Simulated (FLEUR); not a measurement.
## A series of single points on Ni

System: Ni (Fm-3m, 1 atom in the cell).
Method: Kohn-Sham DFT of a periodic cell, WC, all-electron, spin-polarised (FLEUR MaX-R8.1 (later development tree)).

The 5 runs differ only in the geometry, by an even scaling of the cell at fixed fractional positions. The structure derives from a Materials Project entry.

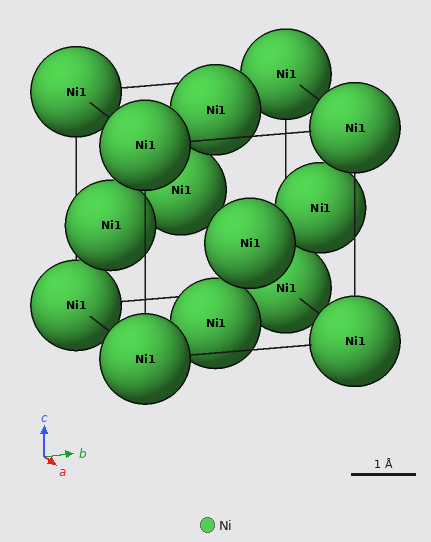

Figure 1. The structure of run 3 (spheres-only view of the cell 4 times as large as that of the calculation, set on its symmetry axes, seen slightly off an axis; atoms are numbered from 1 in the order of the input).

**Input of run 3**
```
<?xml version="1.0" encoding="UTF-8" standalone="no"?>
<fleurInput fleurInputVersion="0.39">
   <comment>
      Ni                                                                                                  
   </comment>
   <calculationSetup>
      <cutoffs Kmax="4.64" Gmax="14.4" GmaxXC="14.4" numbands="0"/>
      <scfLoop itmax="60" minDistance="0.00001" maxIterBroyd="15" imix="Anderson" alpha="0.05" precondParam="0.0" spinf="2.0" sdNocoIR="T"/>
      <coreElectrons ctail="T" frcor="F" kcrel="0" coretail_lmax="0"/>
      <xcFunctional name="wc" relativisticCorrections="F"/>
      <magnetism jspins="2"/>
      <soc l_soc="F" theta="0.0" phi="0.0" spav="F"/>
      <expertModes spex="0" secvar="F"/>
      <geometryOptimization l_f="F" forcealpha="1.0" forcemix="BFGS" epsdisp="0.00001" epsforce="0.00001"/>
      <ldaU l_linMix="F" mixParam="0.05" spinf="1.0"/>
   </calculationSetup>
   <cell>
      <bzIntegration valenceElectrons="18.0" mode="hist" fermiSmearingEnergy="0.00183747">
         <kPointListSelection listName="default-1"/>
         <!-- k-points included here -->
         <xi:include xmlns:xi="http://www.w3.org/2001/XInclude" href="kpts.xml"> </xi:include>
      </bzIntegration>
      <!-- symmetry operations included here -->
      <xi:include xmlns:xi="http://www.w3.org/2001/XInclude" href="sym.xml"> </xi:include>
      <bulkLattice scale="1.0000000000">
         <bravaisMatrix>
            <row-1>    0.0000000000000000     3.2835369648879453     3.2835369648879453</row-1>
            <row-2>    3.2835369648879453     0.0000000000000000     3.2835369648879453</row-2>
            <row-3>    3.2835369648879453     3.2835369648879453     0.0000000000000000</row-3>
         </bravaisMatrix>
      </bulkLattice>
   </cell>
   <atomSpecies>
      <species name="Nickel (Ni1.000" element="Ni" atomicNumber="28">
         <mtSphere radius="2.11" gridPoints="711" logIncrement="0.017"/>
         <atomicCutoffs lmax="9" lnonsphr="7"/>
         <electronConfig flipSpins="F">
            <coreConfig>(1s1/2) (2s1/2) (2p1/2) (2p3/2)</coreConfig>
            <valenceConfig>(3s1/2) (3p1/2) (3p3/2) (4s1/2) (3d3/2) (3d5/2)</valenceConfig>
            <stateOccupation state="(3d3/2)" spinUp="1.6" spinDown="1.6"/>
            <stateOccupation state="(3d5/2)" spinUp="2.9" spinDown="1.9"/>
         </electronConfig>
         <energyParameters s="4" p="4" d="3" f="4"/>
         <lo type="SCLO" l="0" n="3" eDeriv="0"/>
         <lo type="SCLO" l="1" n="3" eDeriv="0"/>
         <lo type="SCLO" l="1" n="3" eDeriv="1"/>
         <lo type="SCLO" l="2" n="3" eDeriv="2"/>
         <lo type="SCLO" l="3" n="4" eDeriv="2"/>
      </species>
   </atomSpecies>
   <atomGroups>
      <atomGroup species="Nickel (Ni1.000">
         <relPos label="                   1">.0000000000 .0000000000 .0000000000</relPos>
         <force calculate="T" relaxXYZ="TTT"/>
      </atomGroup>
   </atomGroups>
   <output dos="F" band="F" slice="F">
      <checks vchk="F" cdinf="F"/>
      <bandDOS minEnergy="-.5*Htr" maxEnergy="0.5*Htr" sigma="0.015" storeEVData="T"/>
      <vacuumDOS vacdos="F" integ="F" star="F" nstars="0" locx1="0.0" locy1="0.0" locx2="0.0" locy2="0.0" nstm="0" tworkf="0.0"/>
      <unfoldingBand unfoldBand="F" supercellX="1" supercellY="1" supercellZ="1"/>
      <plotting iplot="0" polar="F">
         <plot TwoD="T" vec1="  1.0  0.0  0.0" vec2="  0.0  1.0  0.0" vec3="  0.0  0.0  1.0" zero="  0.0  0.0  0.0" file="plot"/>
      </plotting>
      <chargeDensitySlicing numkpt="0" minEigenval="0.0" maxEigenval="0.0" nnne="0" pallst="F"/>
      <specialOutput eonly="F"/>
      <moessbauerParams electricFieldGradient="T" isomerShift="T" coreHyperfine="T" valenceHyperfine="T"/>
      <magneticCircularDichroism mcd="F" energyLo="-10.0" energyUp="0.0"/>
   </output>
  <!-- We include the file relax.xml here to enable relaxations (see documentation) -->
  <xi:include xmlns:xi="http://www.w3.org/2001/XInclude" href="relax.xml"> <xi:fallback/> </xi:include>
</fleurInput>
```

Command:
```bash
inpgen -f crystal.txt -profile fastHighL; fleur_MPI
```

Lattice vectors (Å) and fractional positions of run 3:
```
   0.000000    1.737573    1.737573
   1.737573    0.000000    1.737573
   1.737573    1.737573    0.000000
Ni  0.000000  0.000000  0.000000
```

Run 2 has the same physical settings and fractional positions; its lattice vectors (Å) are:
```
   0.000000    1.714089    1.714089
   1.714089    0.000000    1.714089
   1.714089    1.714089    0.000000
```

**Results, with one run withheld**

```tsv
run	volume per atom (Å³)	free energy per atom, from the lowest run given (meV)
1	9.862	24.73
2	10.072	?
3	10.492	0.00
4	10.912	14.22
5	11.122	28.51
```

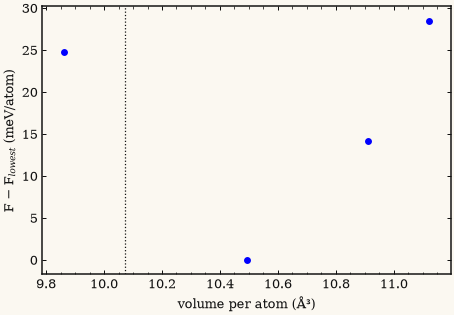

Figure 2. Free energy per atom of the runs given; the dotted line marks run 2.

What should run 2 give?

A quadratic polynomial in V^(−2/3) (the Birch–Murnaghan form), fitted to the 4 runs given, misses them by at most 0.12 meV per atom. With x = V^(−2/3) − 0.20752 Å⁻², it reads F = 1.1764 − 1415.5 x + 3.8139e+05 x² (meV per atom). At run 2 it gives 9.55 meV per atom, and the run itself gives 9.34. The fit has its minimum at 10.438 Å³ per atom, where V d²F/dV² gives 228 GPa: the bulk modulus at this level, since symmetry fixes the shape and the positions.

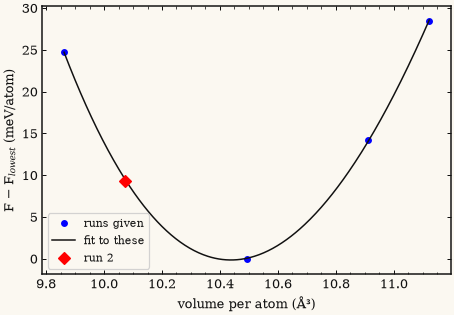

Figure 3. The fit and the withheld run.

**Output (run 2)**
```
Welcome to FLEUR        (www.flapw.de)
      MaX-Release 8.1          (www.max-centre.eu)

 ========== k-point set info ==========
 Selected k-point list: default-1
 k-point list type: mesh
 13 x 13 x 13
 Number of k points: 84

 ------------Calculation Setup---------------------------
 Number of MPI-tasks      :            1
 Number of PE/node        :            1
 Number of OMP-threads    :            1
 Most efficient MPI parallelization for:
           1           2           3           4           6           7          12          14          21          28          42          84
 Additional eigenvalue parallelization possible
 Number of basis functions:          160
 Approximate size of matrices (H+S) per k-point:         0.000 GB
 --------------------------------------------------------

 Iteration:     1   Distance:      11.57656188 me/bohr^3

 Iteration:     2   Distance:      11.06432153 me/bohr^3

 Iteration:     3   Distance:       4.85409015 me/bohr^3

 Iteration:     4   Distance:       1.05105861 me/bohr^3

 Iteration:     5   Distance:       1.03417817 me/bohr^3

 Iteration:     6   Distance:       0.33105712 me/bohr^3

 Iteration:     7   Distance:       0.33580050 me/bohr^3

 Iteration:     8   Distance:       0.04463518 me/bohr^3

 Iteration:     9   Distance:       0.05249793 me/bohr^3

 Iteration:    10   Distance:       0.00416026 me/bohr^3

 Iteration:    11   Distance:       0.00154427 me/bohr^3

 Iteration:    12   Distance:       0.00112082 me/bohr^3

 Iteration:    13   Distance:       0.00021590 me/bohr^3

 Iteration:    14   Distance:       0.00015704 me/bohr^3

 Iteration:    15   Distance:       0.00001478 me/bohr^3

 Iteration:    16   Distance:       0.00001422 me/bohr^3

 Iteration:    17   Distance:       0.00000107 me/bohr^3

 ********************************************************************
 Run finished successfully
 Stop message:
   all done
 ********************************************************************
```

Run times: 5 timed runs behind this (WC equation of state) needed 23 to 28 s of wall time each (median 24 s), on one thread of Arm Neoverse V1. The hosts were shared with other jobs, which can slow a run.
